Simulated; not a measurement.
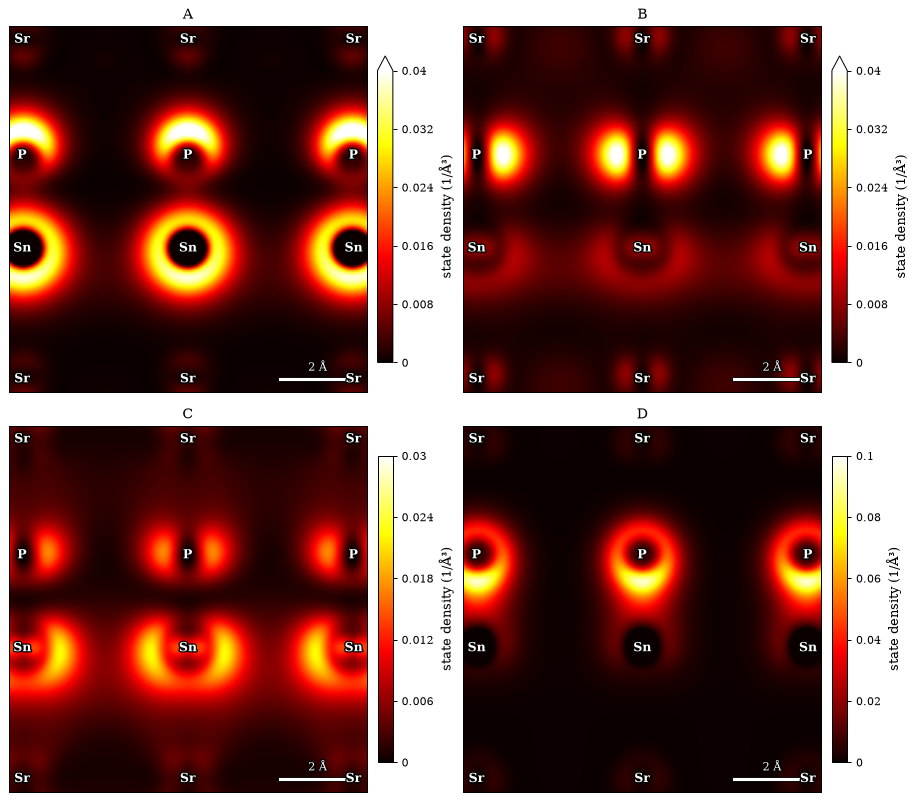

SrSnP: densities of the states in four energy windows, on the (100) plane of the conventional cell.

Space group P4/nmm. The cell comes from a database of computed structures, not from a measurement.

The calculation used an electronic-structure code, DFT PBE, scalar-relativistic, plane waves, PAW.

Core electrons are frozen (PAW), so the fields are smoothed inside the atomic spheres.

> Match the panels to the energy ranges (zero at the Fermi level): −10.7 to −9.6 eV, −8.2 to −4.6 eV, −1.2 to 0.0 eV and 0.0 to +1.2 eV.

Panel A: −8.2 to −4.6 eV, a separate group of bands, mainly Sn 5s (50 %), P 3s (20 %) and Sn 5p (15 %).
Panel B: −1.2 to 0.0 eV, the filled states just under the Fermi level, mainly P 3p (65 %) and Sn 5p (25 %).
Panel C: 0.0 to +1.2 eV, the empty states just over the Fermi level, mainly Sn 5p (60 %), P 3p (25 %) and Sn 5s (10 %).
Panel D: −10.7 to −9.6 eV, a separate group of bands, mainly P 3s (60 %), Sn 5s (20 %) and Sn 5p (10 %).
The characters are Löwdin shares on a minimal set of atomic orbitals.

Run times: of two timed runs behind this (inputs of 6 atoms), the shorter needed 21 s of wall time and the longer 52 s, on 2 threads of Arm Neoverse N1. The hosts were shared with other jobs. The program was a development build.
